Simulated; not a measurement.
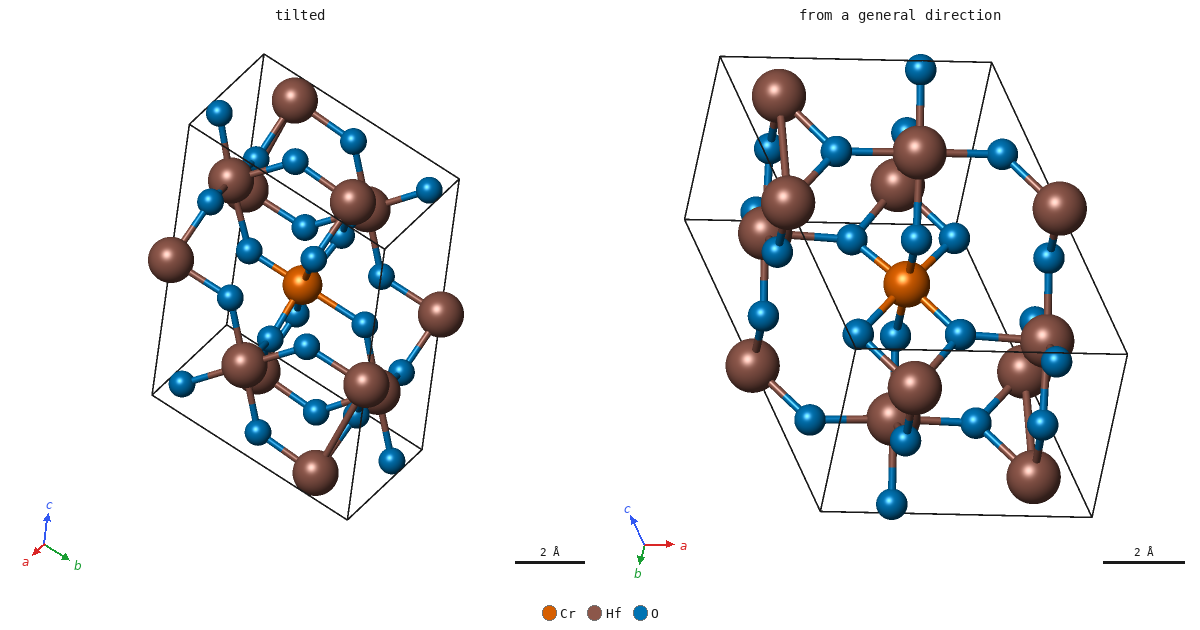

This ball-and-stick model is shown slightly off an axis and from a general direction. Atoms at the boundary of the supercell (the box) are drawn once for each face, edge or corner they touch. The host is HfO2, in a cell of 24 sites, and the cell is neutral.

Spot the defect.

Chromium on a hafnium site (a substitutional impurity). It is bonded to six O in a distorted octahedral arrangement at about 1.9 to 2.2 Å. Some metal-metal contacts may not be counted.

The numbers come from an electronic-structure code, DFT PBEsol, scalar-relativistic, plane waves, PAW, using wavefunction cutoff 420 eV, k-grid 2×2×2, Gaussian smearing of 0.01 eV, collinear spins.

Is a magnetic moment found?

Yes, a net moment of 2.0 μB per cell in this solution.

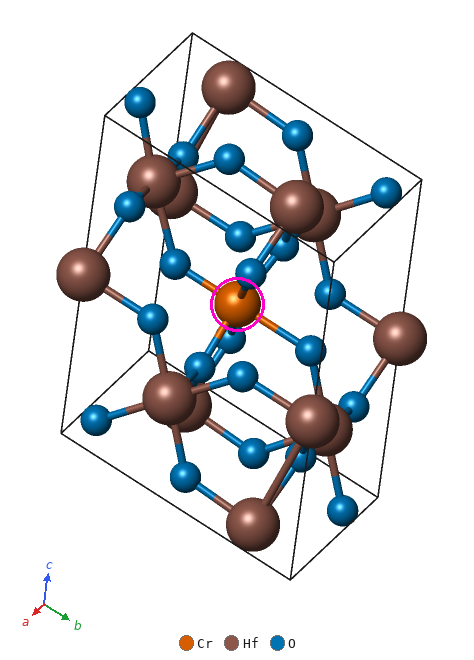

The same cell with a ring at the defect's site.

The atoms were relaxed in the host's cell with the program, DFT PBEsol, scalar-relativistic, plane waves, PAW.

Cost: the PBEsol relaxation behind this (24 atoms in its input) took 17 s of wall time on 4 threads of AMD EPYC 9R45 (Zen 5), with a peak memory of 1.7 GiB. The machine was shared with other jobs. The program was a development build.
